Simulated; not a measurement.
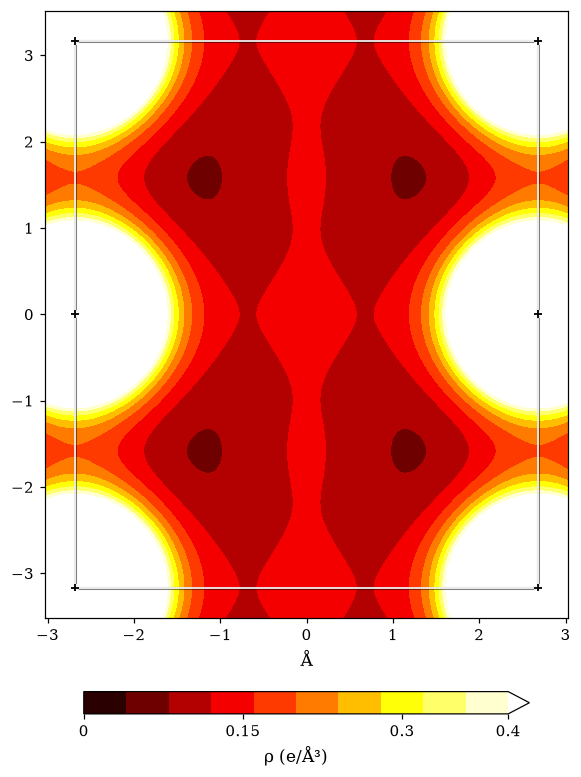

The valence charge density (pseudo) on a plane through atoms (crosses mark nuclei in the plane).

Method: DFT PBEsol, scalar-relativistic, plane waves, PAW.

Candidates:
A. Sn, a = 5.37 Å, b = 5.37 Å, c = 6.33 Å, α = 90.00°, β = 90.00°, γ = 120.00°. Space group P6/mmm; a cell that goes back to a database of computed crystals (as listed there, or changed since), not necessarily the ambient phase.
B. SrAs2Pd2, a = 4.35 Å, b = 4.35 Å, c = 10.23 Å, α = 90.00°, β = 90.00°, γ = 90.00°. Space group I4/mmm; a cell that goes back to a database of computed crystals (as listed there, or changed since), not necessarily the ambient phase.

Which candidate gave the map?

Answer. Candidate A: Sn on the (100) plane of the calculation cell, which holds Sn. Sn–Sn (3.17 Å): ρ at the midpoint is about 0.2 e/Å³.

Cost: of two timed runs behind this (PBEsol cell relaxation; inputs of 5 to 6 atoms), the shorter took 1.7 min of wall time and the longer 2.2 min, on 1 to 2 threads of Intel Xeon Platinum 8375C (Ice Lake). The hosts were shared, so the times are rough. The program was a development build.
